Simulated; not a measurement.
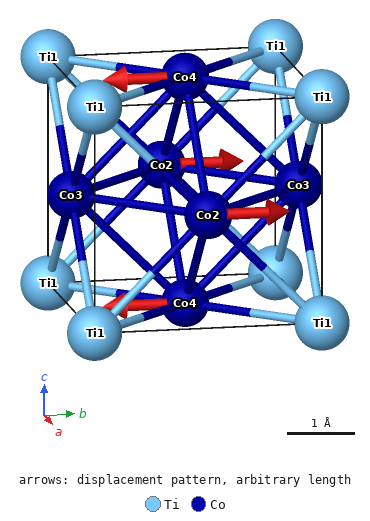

Lattice vibrations of solid TiCo3 at 0.98 times its rest volume, space group Pm-3m (No. 221), at the zone centre. The optical levels lie at 213 (×3), 236 (×3), 304 (×3) cm⁻¹. One mode is drawn. Displacements are drawn as red arrows; their common scale and sign are arbitrary. A ball-and-stick model of the cell of the calculation, seen slightly off an axis.

Method: DFT PBEsol, scalar-relativistic, plane waves, PAW. Settings: plane-wave cutoff 420 eV; k-point mesh 12 × 12 × 12; occupations gaussian; smearing width 0.2 eV; collinear spin.

The frequencies depend somewhat on the k-mesh and the smearing.

**To which level does it belong?**

The level at 236 cm⁻¹. This is the T₂u mode (triply degenerate; one member of the set is drawn), optical level 2 of 3, counted from below, silent by symmetry (neither infrared- nor Raman-active). The Ti atoms stay at rest; atoms of one kind move against one another, with no net shift of their sublattice.

Time and hardware: the PBEsol phonon run behind this needed 3.2 min of wall time on 2 threads of virtual AMD Turin (Zen 5), with a peak memory of 3.3 GiB. The host was shared with other jobs. The program was a development build.
